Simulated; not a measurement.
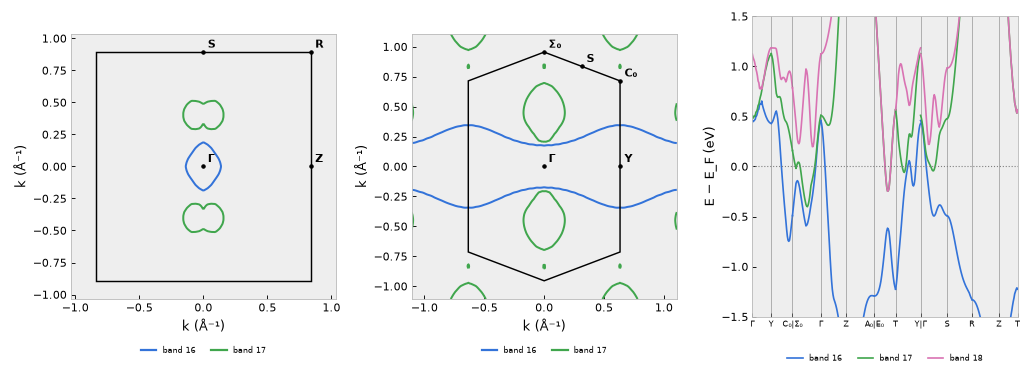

ZrSi (Cmcm): cuts through the Fermi surface in the plane through Γ, Z and S and the plane through Γ, Y and S, and the bands that cross the Fermi level.

Method: DFT PBE, scalar-relativistic, plane waves, PAW; levels and slopes on a dense k mesh at the converged density. No spin polarisation. Mesh 20×20×18, interpolated with the band slopes. The geometry was not relaxed.

For each band, read its level at the labelled points (eV from the Fermi level).

```json
{"band": "band 16", "Γ": "+0.46", "Y": "+0.43", "T": "−1.23", "Z": "below", "S": "−0.49", "R": "−1.33"}
{"band": "band 17", "Γ": "+0.51", "Y": "+1.13", "T": "+0.56", "Z": "above", "S": "+0.48", "R": "above"}
{"band": "band 18", "Γ": "+1.12", "Y": "+1.18", "T": "+0.56", "Z": "above", "S": "+0.98", "R": "above"}
```

Negative values are filled states; "above" and "below" lie outside the plotted window.

What are the full three-dimensional sheets?

Band 16: one open hole tube parallel to Γ–Y; mean Fermi speed 5.3 × 10⁵ m/s; weight Zr (70 %) and Si (30 %).
Band 17: two electron pockets on the Σ₀–Γ line (each 1.0 % of the zone) and one open electron tube parallel to Γ–Z; mean Fermi speed 5.6 × 10⁵ m/s.
Band 18: two electron pockets on the E₀–T line, no more than about three mesh steps wide (each 0.07 % of the zone); weight Zr (66 %) and Si (34 %).
A pocket cut by a face of the zone is counted once with the part on the opposite face.
Weights are shares of the states' density in the atoms' Voronoi cells.
The shape of the surface of band 17 changes its kind within 0.04 eV of this level, so small parts may appear, vanish, join or separate.

Spin-orbit coupling is left out; with Zr it can split, shift or remove sheets. Necks and pockets thinner than about two mesh steps aren't resolved, so separate pockets may in truth be joined.

Run time: the run behind this (4 atoms in its input) needed 62 s (wall time) on one thread of Intel Xeon Platinum 8488C (Sapphire Rapids), with a peak memory of 1.1 GiB. Launch command: `dft run input.yaml --threads 1 --pin off --max-ram 3072MiB --backend cpu --events-out ev --progress --plain --runs-dir out`. The host was shared, so the time is rough. The program was a development build.
